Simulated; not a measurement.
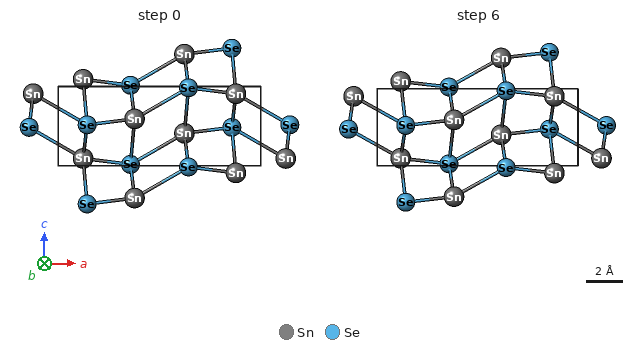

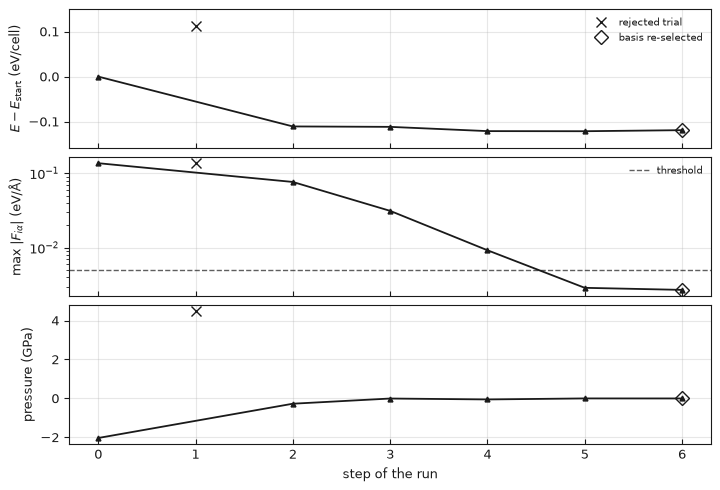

First and last geometry of a relaxation of solid SnSe (set up in Pnma), with the history of the run. The picture is a ball-and-stick view of the cell of the calculation, seen along the b axis.

Theory: DFT LDA, scalar-relativistic, plane waves, PAW. (plane-wave cutoff 420 eV; k-point mesh 4 × 6 × 6; occupations gaussian; smearing width 0.02 eV; no spin polarisation; cell and atoms relaxed; force threshold 0.005 eV/Å; at most 80 steps)

**What do the curves and the structures tell?**

It converged. The largest moves relative to the cell, 0.070 Å, are those of Sn atoms. Largest moves by element: Sn 0.070 Å, Se 0.036 Å. The volume changes by −5.7 %, with a 11.420 → 11.313 Å (−0.9 %), b 4.190 → 4.114 Å (−1.8 %), c 4.460 → 4.325 Å (−3.0 %). Among the contacts that change: Se–Sn 3.507 → 3.363 Å, Se–Sn 3.319 → 3.233 Å, Se–Sn 2.834 → 2.780 Å, Se–Sn 2.693 → 2.739 Å. The space group stays Pnma (No. 62). After 4 accepted moves (6 points after the start) the energy has fallen by 0.119 eV per cell of the calculation. Largest force component: 0.14 eV/Å at the start, 0.0027 eV/Å at the end. Pressure: −2.03 GPa at the start and 0.00 GPa at the end. The line search rejected the trial step at point 1 of the run, counted from 0. At 1 point the geometry stayed and the basis and grid were re-selected for the new cell (energy shift of 2.3 meV per cell of the calculation at most each time). Cost: 3.7 min on 2 threads of Arm Neoverse V1 (shared host), peak memory 0.85 GiB.

| step | E − E(0), meV/atom | largest force component, eV/Å | pressure, GPa | volume, Å³/atom | note |
| --- | --- | --- | --- | --- | --- |
| 0 | 0.00 | 0.1370 | -2.03 | 26.676 |  |
| 1 | 14.14 | 0.1361 | 4.47 | 23.195 | rejected |
| 2 | -13.83 | 0.0767 | -0.27 | 25.399 |  |
| 3 | -13.95 | 0.0313 | -0.01 | 25.148 |  |
| 4 | -15.13 | 0.0093 | -0.05 | 25.195 |  |
| 5 | -15.16 | 0.0029 | 0.00 | 25.166 |  |
| 6 | -14.87 | 0.0027 | 0.00 | 25.166 | same geometry, new basis |

Limits of the set-up: without a dispersion correction the spacing of layers or molecules that only dispersion holds together is unreliable.
